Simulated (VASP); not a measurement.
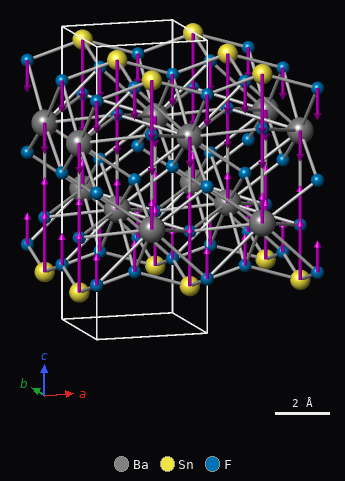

This is a relaxation of crystalline BaSnF4 (set up in P4/nmm). The starting structure is drawn; purple arrows show the displacements (the part carried along by the change of the cell is left out), 20 times their true length.

Style: ball-and-stick. Shown: the cell of the calculation, repeated 2 × 2 × 1 with one cell outlined, slightly off an axis.

The run lets cell and atoms move.

All numbers below come from Kohn-Sham DFT of a periodic cell, PBE, VASP PAW PBE potentials, recommended (VASP 6.6.1).

Input file:
```
SYSTEM = BaSnF4
PREC = Accurate ; ENCUT = 600
EDIFF = 1E-6 ; ISMEAR = 0
SIGMA = 0.03 ; LREAL = .FALSE.
LASPH = .TRUE. ; NELM = 80
ALGO = Normal ; ISIF = 3
LWAVE = .FALSE. ; LCHARG = .FALSE.
GGA = PE ; IBRION = 2
NSW = 90 ; EDIFFG = -0.01
KPAR = 4
```

Run as
```bash
cat potpaw_PBE.64/Ba_sv/POTCAR potpaw_PBE.64/Sn_d/POTCAR potpaw_PBE.64/F/POTCAR > POTCAR
mpirun -np 4 vasp_std > vasp.out
```

> Which element moves most?

Tin: up to 0.12 Å, against 0.08 Å for fluorine.

> Describe the change and its energy.

Over 31 geometry steps the energy falls by 9.6 meV per atom. Largest force component: 0.44 eV/Å at the start, 0.0043 eV/Å at the end. Pressure: 3.08 GPa at the start and 0.01 GPa at the end. The largest moves relative to the cell, 0.12 Å, are those of Sn atoms. Largest moves by element: Sn 0.12 Å, F 0.08 Å, Ba 0.06 Å. The drawn cell changes as follows: a = b 4.334 → 4.436 Å (+2.4 %), c 11.154 → 11.471 Å (+2.8 %); the volume changes by +7.7 %. Some distances before and after: Ba–F 2.950 → 3.024 Å, Ba–F 3.119 → 3.190 Å, F–Sn 2.266 → 2.305 Å, Ba–F 3.593 → 3.558 Å. Among the angles between lasting bonds that change: F–Sn–F 145.9° → 148.3°, Sn–F–Sn 145.9° → 148.3°. The space group stays P4/nmm (No. 129). It ran on 4 threads of Intel(R) Xeon(R) 6975P-C (Granite Rapids), with other jobs on the host.

Timing: the PBE cell relaxation behind this (12 atoms in its input) took 40 min of wall time on 4 MPI ranks of Intel Xeon 6975P-C (Granite Rapids). The machine was shared with other jobs.
